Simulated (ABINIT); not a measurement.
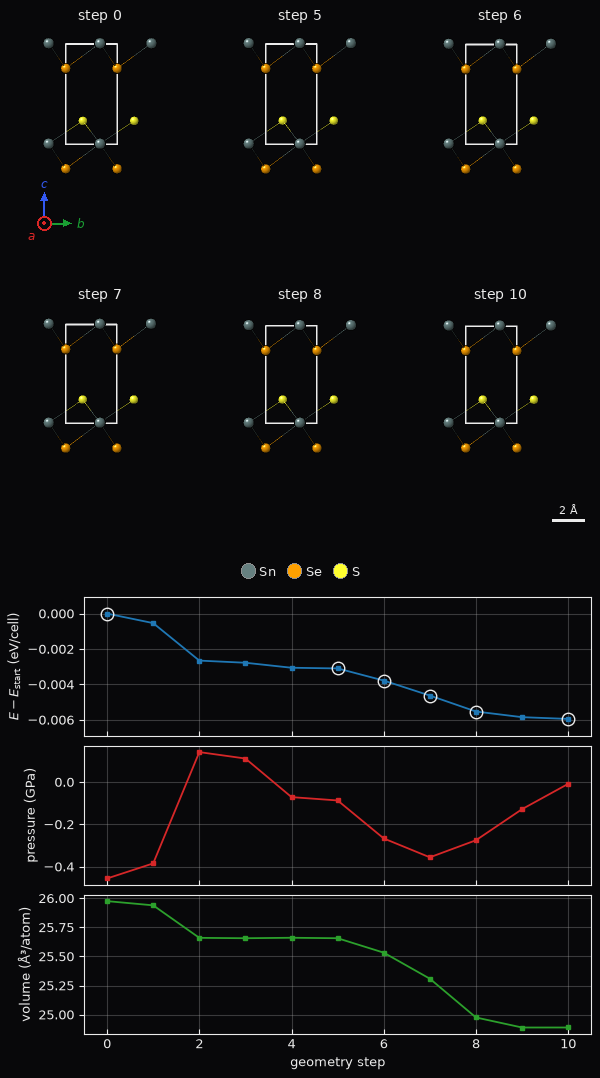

Frames of a relaxation of crystalline SnSeS (set up in P3m1), marked on the history of the run. Style: ball-and-stick. Shown: the cell of the calculation, along the a axis.

The run lets cell and atoms move.

These are results of Kohn-Sham DFT of a periodic cell, PBEsol, PseudoDojo NC SR PBEsol v0.4.1 standard (ABINIT 10.8.3), not measurements.

Input
```
# Pseudopotentials
pp_dirpath "./"
pseudos "Sn.upf, Se.upf, S.upf"

# Structure
acell 7.105753295 7.1057532949 12.0262643192
rprim
     1.0000000000     0.0000000000     0.0000000000
    -0.5000000000     0.8660254038     0.0000000000
     0.0000000000     0.0000000000     1.0000000000
ntypat 3
znucl 50 34 16
natom 3
typat 1 2 3
chkprim 0
chksymtnons 0
tolsym 1.0e-6
xred
            1/3            2/3   0.0076460600
            0.0            0.0   0.7577104000
            2/3            1/3   0.2346445400

# Plane-wave basis
ecut 43.0
ecutsm 0.5

# k points
kptopt 1
ngkpt 6 6 3
nshiftk 1
shiftk 0.0 0.0 0.0

# Exchange and correlation
ixc -116133

# Bands and occupations
nband 22
occopt 3
tsmear 0.00183747

# SCF cycle
nstep 80
tolvrs 1.0e-12

# Output
iomode 3
prteig 0
prtebands 0
prtwf 0
prtden 0

# Relaxation
ionmov 2
optcell 2
ntime 50
tolmxf 2.0e-5
dilatmx 1.08
```

Command:
```bash
abinit run.abi > log 2>&1
```

Question: Describe the path.

Answer: The run was cut off at its time limit before the relaxation converged, so the last structure is only a point on the way. After 10 geometry steps the energy has fallen by 5.9 meV per cell of the calculation. Largest force component: 0.068 eV/Å at the start, 0.02 eV/Å at the end. The pressure goes from −0.46 to −0.01 GPa. The largest moves relative to the cell, 0.060 Å, are those of Se and S atoms. Largest moves by element: S 0.060 Å, Se 0.060 Å. Sn stays in place. The volume changes by −4.2 %, with a = b 3.760 → 3.741 Å (−0.5 %), c 6.364 → 6.162 Å (−3.2 %). The space group stays P3m1 (No. 156). From step 0 to 5: volume −1.2 %, energy −3.1 meV per cell of the calculation. From step 5 to 6: volume −0.5 %, energy −0.7 meV per cell of the calculation. From step 6 to 7: Se and S atoms move most (0.02 Å), volume −0.9 %, energy −0.8 meV per cell of the calculation. From step 7 to 8: Se and S atoms move most (0.02 Å), volume −1.3 %, energy −0.9 meV per cell of the calculation. From step 8 to 10: volume −0.3 %, energy −0.4 meV per cell of the calculation.

```tsv
step	E − E(0), meV/atom	largest force component, eV/Å	pressure, GPa	volume, Å³/atom
0	0.00	0.0684	-0.46	25.975
1	-0.18	0.0694	-0.38	25.939
2	-0.88	0.0763	0.14	25.660
3	-0.92	0.0641	0.11	25.657
4	-1.02	0.0121	-0.07	25.661
5	-1.03	0.0085	-0.09	25.657
6	-1.26	0.0379	-0.27	25.533
7	-1.54	0.0685	-0.36	25.309
8	-1.84	0.0725	-0.28	24.975
9	-1.95	0.0425	-0.13	24.889
10	-1.98	0.0198	-0.01	24.889
```

Limits of the set-up: without a dispersion correction the spacing of layers or molecules that only dispersion holds together is unreliable.

Timing: the PBEsol cell relaxation behind this (3 atoms in its input) was stopped at its time limit after 25 min of wall time on one thread of AMD EPYC 7R43 (Zen 3). The host was shared with other jobs, which can slow a run.
